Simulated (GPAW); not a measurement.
# SiO2 (P4_2/mnm) in GPAW: reference runs

Aim: a first look at SiO2 with PBEsol, on the cell as given.

Program: GPAW 26.7.0. These are calculated values, not measurements. Logs are shortened: lines on timing, memory, paths and dates and some standing lists are left out, and cuts for length are marked. The log counts tension as positive stress, the text compression.

## 1. The crystal as given

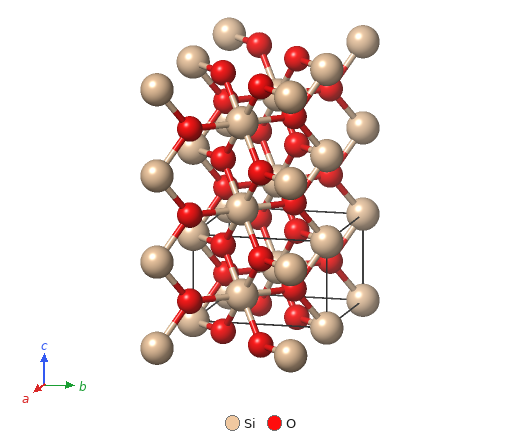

The structure, seen slightly off an axis (silicon light orange, oxygen red).

The cell comes from a database or a generator and needn't be the stable form of this composition.

## 2. Single point, PBEsol

The input, run.py:

```python
from ase import Atoms
from ase.dft.bandgap import bandgap
from ase.io import write
from ase.units import Bohr, GPa
from gpaw import GPAW, PW, setup_paths
from gpaw.elf import elf_from_dft_calculation

setup_paths.insert(0, '.')

atoms = Atoms(['Si', 'Si', 'O', 'O', 'O', 'O'],
              cell=[[4.233169, 0.0, 0.0],
                    [0.0, 4.233169, 0.0],
                    [0.0, 0.0, 2.693495]],
              scaled_positions=[[0.0, 0.0, 0.0],
                                [0.5, 0.5, 0.5],
                                [0.806839, 0.193161, 0.5],
                                [0.306839, 0.306839, 0.0],
                                [0.193161, 0.806839, 0.5],
                                [0.693161, 0.693161, 0.0]],
              pbc=True)

calc = GPAW(mode=PW(800),
            xc='PBEsol',
            kpts={'size': (6, 6, 10), 'gamma': True},
            occupations={'name': 'fermi-dirac', 'width': 0.05},
            nbands=30,
            convergence={'density': 1e-05, 'energy': 1e-05},
            maxiter=150,
            txt='gpaw.txt')
atoms.calc = calc
energy = atoms.get_potential_energy()
forces = atoms.get_forces()
stress = atoms.get_stress()
calc.write('gs.gpw')
write('result.traj', atoms)
print(f'Energy: {energy:.6f} eV')
print('Forces (eV/A):')
print(forces.round(4))
print('Stress (GPa):', (stress / GPa).round(3))
print('Fermi level:', round(calc.get_fermi_level(), 4), 'eV')
print(f'Gap: {bandgap(calc)[0]:.4f} eV, direct: {bandgap(calc, direct=True)[0]:.4f} eV')

# fields on the real-space grid
write('density.cube', atoms, data=calc.get_pseudo_density() * Bohr**3)
write('potential.cube', atoms, data=calc.get_electrostatic_potential())
write('elf.cube', atoms, data=elf_from_dft_calculation(calc).data)
```

Potentials or basis: PAW data sets generated in the run's folder for this functional, pw.

On the command line:

```sh
> gpaw-setup -f PBEsol O Si
> OMP_NUM_THREADS=1 python run.py
```

gpaw.txt:

```text
__  _  _
 | _ |_)|_||  |
 |__||  | ||/\| - 26.7.0

Input parameters:
  mode=PW(ecut=800.0),
  convergence={'density': 1e-05, 'energy': 1e-05},
  kpts=MonkhorstPack(size=(6, 6, 10), gamma=True),
  maxiter=150,
  nbands=30,
  occupations=Occupations(name='fermi-dirac', width=0.05),
  xc=XC(name='PBEsol')

Diagonalizing LCAO Hamiltonian
Converting LCAO to pw mode
    .---------.
   /|         |
  / |O        |
 *  .--Si-----.
 | /      O  /
 |/  O      /
 Si--------*

Atoms  # Å, Bohr magnetons
|   | symbol |        x |        y |        z |    initial magnetic moments |
|---|--------|----------|----------|----------|-----------------------------|
| 0 |     Si | 0.000000 | 0.000000 | 0.000000 | ( 0.0000,  0.0000,  0.0000) |
| 1 |     Si | 2.116585 | 2.116585 | 1.346747 | ( 0.0000,  0.0000,  0.0000) |
| 2 |      O | 3.415486 | 0.817683 | 1.346747 | ( 0.0000,  0.0000,  0.0000) |
| 3 |      O | 1.298901 | 1.298901 | 0.000000 | ( 0.0000,  0.0000,  0.0000) |
| 4 |      O | 0.817683 | 3.415486 | 1.346747 | ( 0.0000,  0.0000,  0.0000) |
| 5 |      O | 2.934268 | 2.934268 | 0.000000 | ( 0.0000,  0.0000,  0.0000) |

Unit cell  # Å
| periodic |        x |        y |        z |  lengths |    angles |
|----------|----------|----------|----------|----------|-----------|
|      yes | 4.233169 | 0.000000 | 0.000000 | 4.233169 | 90.000000 |
|      yes | 0.000000 | 4.233169 | 0.000000 | 4.233169 | 90.000000 |
|      yes | 0.000000 | 0.000000 | 2.693495 | 2.693495 | 90.000000 |

Number of symmetries: 8
Symmetry operations  # r_c * U_cc + t_c -> r_c
|   | kind |            matrix            |
|---|------|------------------------------|
| 0 |  E   |  1, 0, 0,  0, 1, 0,  0, 0, 1 |
| 1 |  σ   |  1, 0, 0,  0, 1, 0,  0, 0,-1 |
| 2 |  σ   |  0, 1, 0,  1, 0, 0,  0, 0, 1 |
| 3 |  C2  |  0, 1, 0,  1, 0, 0,  0, 0,-1 |
| 4 |  σ   |  0,-1, 0, -1, 0, 0,  0, 0, 1 |
| 5 |  C2  |  0,-1, 0, -1, 0, 0,  0, 0,-1 |
| 6 |  C2  | -1, 0, 0,  0,-1, 0,  0, 0, 1 |
| 7 |  i   | -1, 0, 0,  0,-1, 0,  0, 0,-1 |

BZ-sampling:
  Number of BZ points: 360
  Number of IBZ points: 78

  Monkhorst-Pack size: [6, 6, 10]
  Monkhorst-Pack shift: [0.08333333333333333, 0.08333333333333333, 0.05]

K-points  # in reciprocal-cell coordinates
|     |                                coordinates |     weight |
|-----|--------------------------------------------|------------|
|   0 | (  0.00000000,   0.00000000,   0.00000000) | 0.00277778 |
|   1 | (  0.00000000,   0.00000000,   0.10000000) | 0.00555556 |
|   2 | (  0.00000000,   0.00000000,   0.20000000) | 0.00555556 |
|   3 | (  0.00000000,   0.00000000,   0.30000000) | 0.00555556 |
|   4 | (  0.00000000,   0.00000000,   0.40000000) | 0.00555556 |
|   5 | (  0.00000000,   0.00000000,   0.50000000) | 0.00277778 |
|   6 | (  0.16666667,  -0.16666667,   0.00000000) | 0.00555556 |
|   7 | (  0.16666667,  -0.16666667,   0.10000000) | 0.01111111 |
|   8 | (  0.16666667,  -0.16666667,   0.20000000) | 0.01111111 |
|   9 | (  0.16666667,  -0.16666667,   0.30000000) | 0.01111111 |
| ... |                                            |            |
|  77 | (  0.50000000,   0.50000000,   0.50000000) | 0.00277778 |

Plane wave coefficients: 2512
Cutoff: 800.0 eV

Spin-components: 1 (collinear spins)
Bands:           30
Projectors:      30
Spin-degeneracy: 2
Datatype:        complex128

Parallelization:
  kpt:    1
  domain: 1
  band:   1

Density:
  Valence electrons: 32.0
  Components: 1
  Grid points: [28 28 18]
  Charge: 0.0  # |e|

Potential:
  Grid points: [28 28 18]

species:
  Si:
    name:    Silicon
    Z:       14.0
    valence: 4
    core:    10
    charge:  0.0  # [|e|]
    compensation charges:
      type: gauss
      rc: 0.33  # [Å]
      lmax: 2
    cutoffs:
      filter: 1.86  # [Å]
      core: 2.06  # [Å]
    projectors
    | kind |    occ | energy [eV] | rcut [Å] |
    |------|--------|-------------|----------|
    |   3s |  2.000 |     -10.768 |    1.058 |
    |   3p |  2.000 |      -4.057 |    1.058 |
    |    s |        |      16.444 |    1.058 |
    |    p |        |      23.155 |    1.058 |
    |    d |        |       0.000 |    1.058 |

    Using partial waves for Si as LCAO basis

  O:
    name:    Oxygen
    Z:       8.0
    valence: 6
    core:    2
    charge:  0.0  # [|e|]
    compensation charges:
      type: gauss
      rc: 0.21  # [Å]
      lmax: 2
    cutoffs:
      filter: 1.17  # [Å]
      core: 0.83  # [Å]
    projectors
    | kind |    occ | energy [eV] | rcut [Å] |
    |------|--------|-------------|----------|
    |   2s |  2.000 |     -23.808 |    0.688 |
    |   2p |  4.000 |      -8.972 |    0.598 |
    |    s |        |       3.404 |    0.688 |
    |    p |        |      18.239 |    0.598 |
    |    d |        |       0.000 |    0.619 |

    Using partial waves for O as LCAO basis

Reference energy: -23879.261166  # eV

eigensolver:
  PPCG
  Converge bands: occupied
  niter=2

density mixing:
  MSR1-Mixer
  Pratt-step length: 0.05
  Maximum mixing coefficient: 0.75
  Old densities: 10
  SVD Regularization: 0.005
  Good broyden scale: 1.0
  Trust region scale: 1.0
  Backstep threshold: 4.0
  History deletion threshold: 6.0
  Fourier metric: weight=20.0, sigma=0.015

occupation numbers:
  Fermi-Dirac:
    width: 0.0500  # eV

poisson solver:
  ecut: 6400.0  # eV

xc functional:
  name: PBEsol with 2 nearest neighbor stencil

convergence criteria:
[... 6 lines left out ...]
|iter     | |      energy | eigst |  dens |
|---------|-|-------------|-------|-------|
|iter:   1| |  -53.367949 | +0.21 |       |
|iter:   2| |  -52.397972 | -2.04 | -0.76 |
|iter:   3| |  -49.439236 | -1.07 | -0.82 |
|iter:   4| |  -49.478406 | -3.26 | -1.43 |
|iter:   5| |  -49.494726 | -3.86 | -1.76 |
|iter:   6| |  -49.494769 | -5.83 | -3.07 |
|iter:   7| |  -49.494776c| -7.13 | -3.54 |
|iter:   8| |  -49.494776c| -7.98c| -4.30 |
|iter:   9| |  -49.494776c| -7.49c| -4.72 |
|iter:  10| |  -49.494776c| -8.61c| -5.32c|

Converged in 10 steps
Energy contributions relative to reference atoms: (reference = -23879.261166)

Energy contributions:
  Kinetic:          41.016826
  Coulomb:         -36.161350
  Zero:              0.836094
  External:          0.000000
  Xc:              -55.186346
  Entropy:          -0.000000
  Spinorbit:         0.000000
  ----------------------------
  Free energy:     -49.494776
  Extrapolated:    -49.494776

dipole moment: (-9.036491, -9.036491, -20.806151)  # |e|*Ang

Fermi level: 9.076
Eigenvalues  # (at kpt = [0.000, 0.000, 0.000])
| band index |      eig [eV] | occ [0-2] |
|------------|---------------|-----------|
|          0 |       -14.063 |     2.000 |
|        ... |               |           |
|          8 |         2.862 |     2.000 |
|          9 |         3.124 |     2.000 |
|         10 |         5.074 |     2.000 |
|         11 |         5.074 |     2.000 |
|         12 |         5.630 |     2.000 |
|         13 |         7.287 |     2.000 |
[... 8 lines left out ...]
|         22 |        21.776 |     0.000 |
|         23 |        21.776 |     0.000 |
|        ... |               |           |
|         29 |        25.838 |     0.000 |

Gap: 5.016 eV
Transition (v -> c):
  (s=0, k=0, n=15, [0.00, 0.00, 0.00]) -> (s=0, k=0, n=16, [0.00, 0.00, 0.00])
No difference between direct/indirect transitions

Forces  # eV/Ang
|        x |        y |       z |
|----------|----------|---------|
| -0.00000 |  0.00000 | 0.00000 |  # Si   0
|  0.00000 | -0.00000 | 0.00000 |  # Si   1
| -0.04218 |  0.04218 | 0.00000 |  # O    2
| -0.04219 | -0.04219 | 0.00000 |  # O    3
|  0.04218 | -0.04218 | 0.00000 |  # O    4
|  0.04219 |  0.04219 | 0.00000 |  # O    5

Stress tensor  # eV/Ang^3
|        x |        y |        z |
|----------|----------|----------|
| 0.019450 | 0.000000 | 0.000000 |
| 0.000000 | 0.019450 | 0.000000 |
| 0.000000 | 0.000000 | 0.013732 |

# Writing to gs.gpw (mode='')
```

Run time: 1.8 min. Hardware: 1 thread of Arm Neoverse V1, shared host; peak memory 0.29 GiB.

What came out:

```yaml
Free_energy: -49.4948 eV
Pressure: -2.8 GPa
Largest_force: 0.060 eV/Å
Band_gap_on_the_k_mesh: 5.02 eV, direct
```

Forces on the atoms (eV/Å):
```
Si   0.000  0.000  0.000
Si   0.000  0.000  0.000
O   -0.042  0.042  0.000
O   -0.042 -0.042  0.000
O    0.042 -0.042  0.000
O    0.042  0.042  0.000
```

Stress tensor (GPa, compression positive):
```
-3.12  0.00  0.00
 0.00 -3.12  0.00
 0.00  0.00 -2.20
```

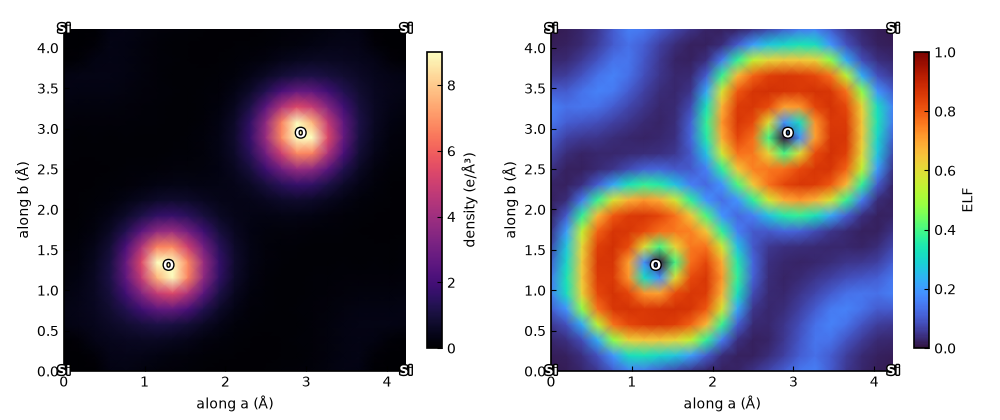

Density (left) and ELF (right) in the ab plane at z = 0.000 (fractional), which holds Si and O. Only atoms in the plane are labelled; the density scale stops at 9.01 e/Å³. Both are smooth PAW fields of the valence electrons: close to the nuclei they are not physical.

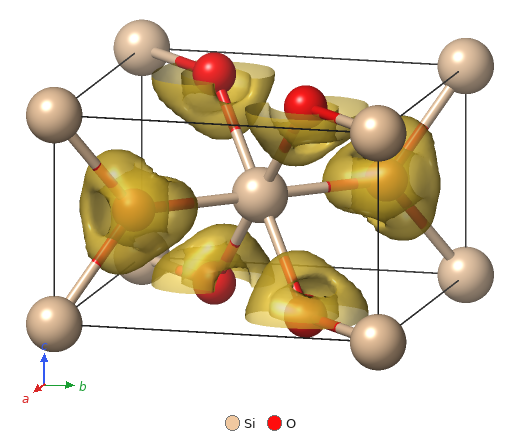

Surface of ELF = 0.81, just under the lower of the main maxima, in one cell; it is cut at the cell's faces.

ELF peaks at 0.87 beside O, off the lines to its neighbours, 0.6 Å from O; 0.87 on the O–Si line, 0.7 Å from O.
